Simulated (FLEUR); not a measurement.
## Energy of BeS along an even scaling of the cell

System: BeS (F-43m, 2 atoms in the cell).
Method: Kohn-Sham DFT of a periodic cell, PBEsol, all-electron, no spin polarisation (FLEUR MaX-R8.1 (later development tree)).

The 7 runs differ only in the geometry, by an even scaling of the cell at fixed fractional positions. The structure derives from an entry of the Crystallography Open Database.

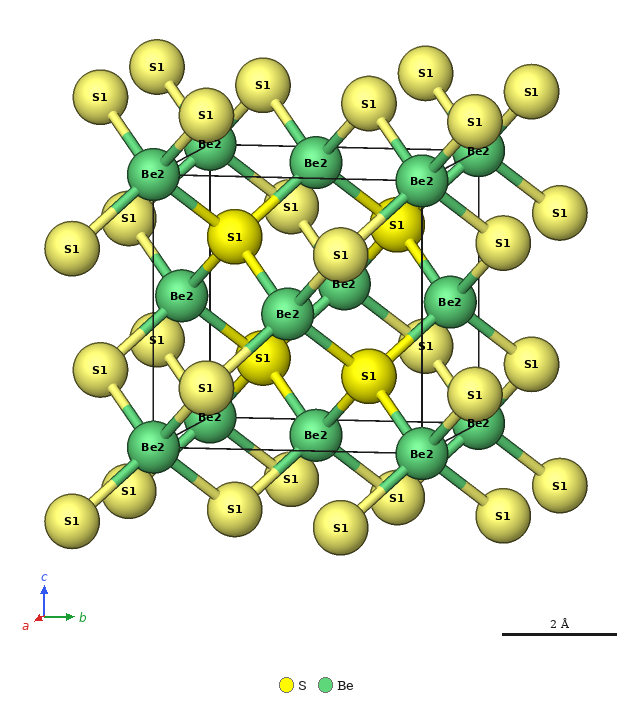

Figure 1. The structure of run 4 (ball-and-stick view of the cell 4 times as large as that of the calculation, set on its symmetry axes, seen slightly off an axis; neighbours outside the cell are drawn fainter; atoms are numbered from 1 in the order of the input).

## Input of run 4
```
<?xml version="1.0" encoding="UTF-8" standalone="no"?>
<fleurInput fleurInputVersion="0.39">
   <comment>
      BeS                                                                                                 
   </comment>
   <calculationSetup>
      <cutoffs Kmax="5.13" Gmax="15.9" GmaxXC="15.9" numbands="0"/>
      <scfLoop itmax="60" minDistance="0.00001" maxIterBroyd="15" imix="Anderson" alpha="0.05" precondParam="0.0" spinf="2.0" sdNocoIR="T"/>
      <coreElectrons ctail="T" frcor="F" kcrel="0" coretail_lmax="0"/>
      <xcFunctional name="PBEs" relativisticCorrections="F"/>
      <magnetism jspins="1"/>
      <soc l_soc="F" theta="0.0" phi="0.0" spav="F"/>
      <expertModes spex="0" secvar="F"/>
      <geometryOptimization l_f="F" forcealpha="1.0" forcemix="BFGS" epsdisp="0.00001" epsforce="0.00001"/>
      <ldaU l_linMix="F" mixParam="0.05" spinf="1.0"/>
   </calculationSetup>
   <cell>
      <bzIntegration valenceElectrons="10.0" mode="hist" fermiSmearingEnergy="0.00183747">
         <kPointListSelection listName="default-1"/>
         <!-- k-points included here -->
         <xi:include xmlns:xi="http://www.w3.org/2001/XInclude" href="kpts.xml"> </xi:include>
      </bzIntegration>
      <!-- symmetry operations included here -->
      <xi:include xmlns:xi="http://www.w3.org/2001/XInclude" href="sym.xml"> </xi:include>
      <bulkLattice scale="1.0">
         <bravaisMatrix>
            <row-1>    0.0000000000000000     4.5825858521549998     4.5825858521549998</row-1>
            <row-2>    4.5825858521549998     0.0000000000000000     4.5825858521549998</row-2>
            <row-3>    4.5825858521549998     4.5825858521549998     0.0000000000000000</row-3>
         </bravaisMatrix>
      </bulkLattice>
   </cell>
   <atomSpecies>
      <species name="Sulfur (S)" element="S" atomicNumber="16">
         <mtSphere radius="1.91" gridPoints="651" logIncrement="0.018"/>
         <atomicCutoffs lmax="8" lnonsphr="8"/>
         <electronConfig flipSpins="F">
            <coreConfig>(1s1/2) (2s1/2) (2p1/2) (2p3/2)</coreConfig>
            <valenceConfig>(3s1/2) (3p1/2) (3p3/2)</valenceConfig>
            <stateOccupation state="(3p1/2)" spinUp="0.666667" spinDown="0.666667"/>
            <stateOccupation state="(3p3/2)" spinUp="1.333333" spinDown="1.333333"/>
         </electronConfig>
         <energyParameters s="3" p="3" d="3" f="4"/>
         <lo type="SCLO" l="0" n="3" eDeriv="2"/>
         <lo type="SCLO" l="1" n="3" eDeriv="2"/>
         <lo type="SCLO" l="2" n="3" eDeriv="2"/>
         <lo type="SCLO" l="3" n="4" eDeriv="2"/>
      </species>
      <species name="Beryllium (Be)" element="Be" atomicNumber="4">
         <mtSphere radius="1.65" gridPoints="565" logIncrement="0.018"/>
         <atomicCutoffs lmax="8" lnonsphr="8"/>
         <electronConfig flipSpins="F">
            <coreConfig></coreConfig>
            <valenceConfig>(1s1/2) (2s1/2)</valenceConfig>
         </electronConfig>
         <energyParameters s="2" p="2" d="3" f="4"/>
         <lo type="SCLO" l="0" n="1" eDeriv="0"/>
         <lo type="SCLO" l="1" n="2" eDeriv="2"/>
         <lo type="SCLO" l="2" n="3" eDeriv="2"/>
      </species>
   </atomSpecies>
   <atomGroups>
      <atomGroup species="Sulfur (S)">
         <relPos label="                   1">-1.000/4.000 -1.000/4.000 -1.000/4.000</relPos>
         <force calculate="T" relaxXYZ="TTT"/>
      </atomGroup>
      <atomGroup species="Beryllium (Be)">
         <relPos label="                   2">.0000000000 .0000000000 .0000000000</relPos>
         <force calculate="T" relaxXYZ="TTT"/>
      </atomGroup>
   </atomGroups>
   <output dos="F" band="F" slice="F">
      <checks vchk="F" cdinf="F"/>
      <bandDOS minEnergy="-.5*Htr" maxEnergy="0.5*Htr" sigma="0.015" storeEVData="T"/>
      <vacuumDOS vacdos="F" integ="F" star="F" nstars="0" locx1="0.0" locy1="0.0" locx2="0.0" locy2="0.0" nstm="0" tworkf="0.0"/>
      <unfoldingBand unfoldBand="F" supercellX="1" supercellY="1" supercellZ="1"/>
      <plotting iplot="0" polar="F">
         <plot TwoD="T" vec1="  1.0  0.0  0.0" vec2="  0.0  1.0  0.0" vec3="  0.0  0.0  1.0" zero="  0.0  0.0  0.0" file="plot"/>
      </plotting>
      <chargeDensitySlicing numkpt="0" minEigenval="0.0" maxEigenval="0.0" nnne="0" pallst="F"/>
      <specialOutput eonly="F"/>
      <moessbauerParams electricFieldGradient="T" isomerShift="T" coreHyperfine="T" valenceHyperfine="T"/>
      <magneticCircularDichroism mcd="F" energyLo="-10.0" energyUp="0.0"/>
   </output>
  <!-- We include the file relax.xml here to enable relaxations (see documentation) -->
  <xi:include xmlns:xi="http://www.w3.org/2001/XInclude" href="relax.xml"> <xi:fallback/> </xi:include>
</fleurInput>
```

Command:
```bash
inpgen -f crystal.txt -profile fastHighL; fleur_MPI
```

Lattice vectors (Å) and fractional positions of run 4:
```
   0.000000    2.425000    2.425000
   2.425000    0.000000    2.425000
   2.425000    2.425000    0.000000
S   0.750000  0.750000  0.750000
Be  0.000000  0.000000  0.000000
```

Run 5 has the same physical settings and fractional positions; its lattice vectors (Å) are:
```
   0.000000    2.441060    2.441060
   2.441060    0.000000    2.441060
   2.441060    2.441060    0.000000
```

## Results, with one run withheld

| run | volume per atom (Å³) | free energy per atom, from the lowest run given (meV) | gap on the mesh (eV) |
| --- | --- | --- | --- |
| 1 | 13.405 | 12.63 | 2.88 |
| 2 | 13.690 | 4.47 | 2.93 |
| 3 | 13.975 | 0.39 | 2.98 |
| 4 | 14.261 | 0.00 | 3.02 |
| 5 | 14.546 | ? | ? |
| 6 | 14.831 | 8.99 | 3.10 |
| 7 | 15.116 | 17.78 | 3.14 |

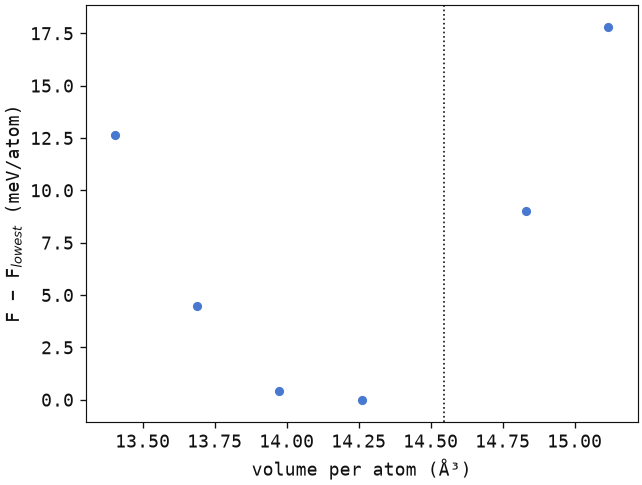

Figure 2. Free energy per atom of the runs given; the dotted line marks run 5.

Estimate the energy of run 5 from the others.

A cubic polynomial in V^(−2/3) (the Birch–Murnaghan form), fitted to the 6 runs given, misses them by under 0.01 meV per atom. With x = V^(−2/3) − 0.17060 Å⁻², it reads F = −0.22911 − 229.72 x + 3.3041e+05 x² − 2.1124e+05 x³ (meV per atom). At run 5 it gives 2.97 meV per atom, and the run itself gives 2.97. The fit has its minimum at 14.148 Å³ per atom, where V d²F/dV² gives 97.1 GPa: the bulk modulus at this level, since symmetry fixes the shape and the positions. The gap on the mesh goes, without turning, from 2.88 eV in run 1 to 3.14 eV in run 7; run 5 has 3.06 eV. These are gaps of this functional on this mesh, which can miss the band edges; they aren't the measured gap.

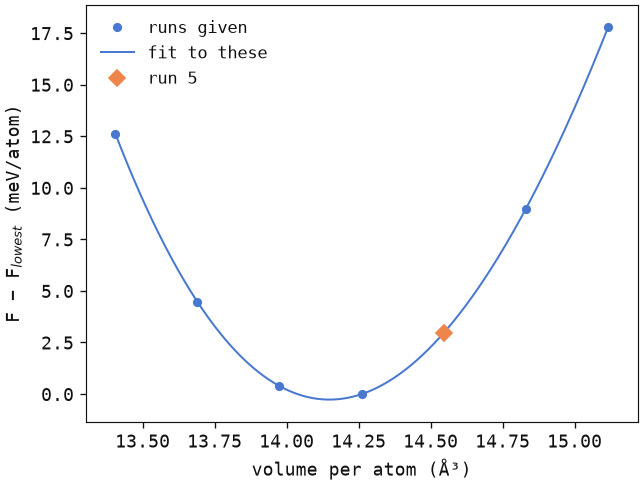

Figure 3. The fit and the withheld run.

## End of the output (run 5)
```
[...]

 Iteration:     6   Distance:       0.07403854 me/bohr^3
Nuclear radius smaller than smallest radial mesh point for atom type 2 -- skipping its core isomer shift
Nuclear radius smaller than smallest radial mesh point for atom type 2 -- skipping its isomer shift

 Iteration:     7   Distance:       0.07033623 me/bohr^3
Nuclear radius smaller than smallest radial mesh point for atom type 2 -- skipping its core isomer shift
Nuclear radius smaller than smallest radial mesh point for atom type 2 -- skipping its isomer shift

 Iteration:     8   Distance:       0.01099934 me/bohr^3
Nuclear radius smaller than smallest radial mesh point for atom type 2 -- skipping its core isomer shift
Nuclear radius smaller than smallest radial mesh point for atom type 2 -- skipping its isomer shift

 Iteration:     9   Distance:       0.00954695 me/bohr^3
Nuclear radius smaller than smallest radial mesh point for atom type 2 -- skipping its core isomer shift
Nuclear radius smaller than smallest radial mesh point for atom type 2 -- skipping its isomer shift

 Iteration:    10   Distance:       0.00096167 me/bohr^3
Nuclear radius smaller than smallest radial mesh point for atom type 2 -- skipping its core isomer shift
Nuclear radius smaller than smallest radial mesh point for atom type 2 -- skipping its isomer shift

 Iteration:    11   Distance:       0.00036311 me/bohr^3
Nuclear radius smaller than smallest radial mesh point for atom type 2 -- skipping its core isomer shift
Nuclear radius smaller than smallest radial mesh point for atom type 2 -- skipping its isomer shift

 Iteration:    12   Distance:       0.00009165 me/bohr^3
Nuclear radius smaller than smallest radial mesh point for atom type 2 -- skipping its core isomer shift
Nuclear radius smaller than smallest radial mesh point for atom type 2 -- skipping its isomer shift

 Iteration:    13   Distance:       0.00000299 me/bohr^3

 ********************************************************************
 Run finished successfully
 Stop message:
   all done
 ********************************************************************
```

Wall-clock times with 2 atoms in the input: PBEsol single point, 55 s; PBEsol equation of state (6 runs), 46 to 67 s each. They ran on one thread of Arm Neoverse V2. Each time covers all that its run computed. The hosts were shared with other jobs, which can slow a run.
